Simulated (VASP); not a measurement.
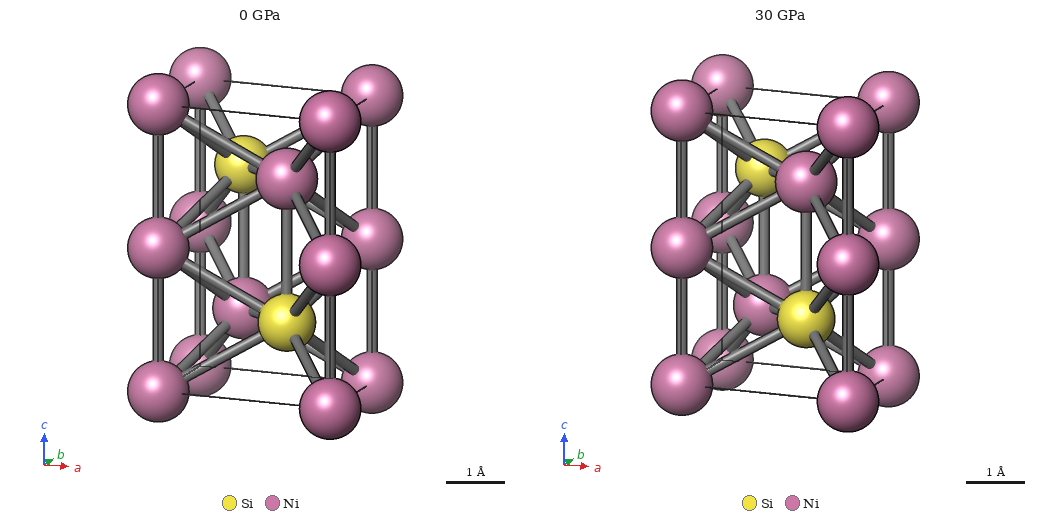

SiNi₂, Ni₂In type, space group P6₃/mmc (No. 194), relaxed (cell and atoms) under a series of hydrostatic pressures; the conventional cell is drawn at the lowest and the highest, to one scale (sticks follow a distance rule). The start was a structure as deposited in the Crystallography Open Database.

Alike in all runs: VASP 6.6.1; functional PBE; VASP's PAW PBE potentials, release 64 (Ni, Si); cutoff 600 eV; k mesh 6 × 6 × 5 on the run's cell of 6 atoms; occupations fermi-dirac, width 0.05 eV; collinear spin, ferromagnetic start; no spin-orbit coupling.

```tsv
pressure (GPa)	volume (Å³/atom)	a (Å)	c (Å)
0.1	11.016	3.911	4.990
2.1	?	?	?
4.8	10.770	3.887	4.939
10.0	10.535	3.861	4.895
20.0	10.150	3.819	4.823
30.1	9.827	3.781	4.763
```

Q: Fit a third-order Birch-Murnaghan equation to the rows given and use it to fill in the volume that is left out.

A: The fit gives V0 = 11.02 Å³/atom, B0 = 200 GPa and B0′ = 4.7, which puts the volume at 2.1 GPa at 10.91 Å³/atom. The run gave volume 10.910 Å³/atom; a 3.899 Å; c 4.971 Å.

Q: Which axis yields most up to 30 GPa?

A: The c axis: a −3.3 %, c −4.6 %, against −10.8 % in volume.

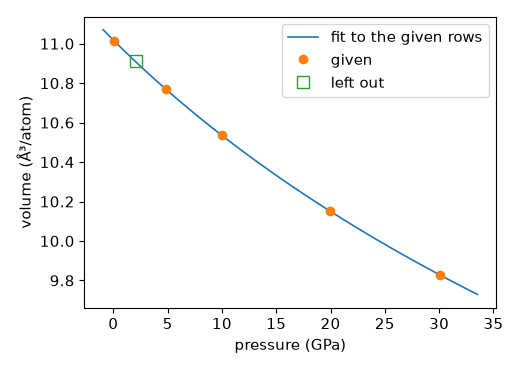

Volume against pressure, with the fit. The structure was kept in its own symmetry, so a change to another phase within this range wouldn't be seen.

Cost: 6 timed runs behind this (PBE cell relaxation; inputs of 6 atoms) took 2.7 to 3.9 min of wall time each (median 3.3 min), on one MPI rank of Intel Xeon 6975P-C (Granite Rapids). Launch command: `mpirun -np 1 vasp_std > vasp.out`. The hosts were shared, so the times are rough.
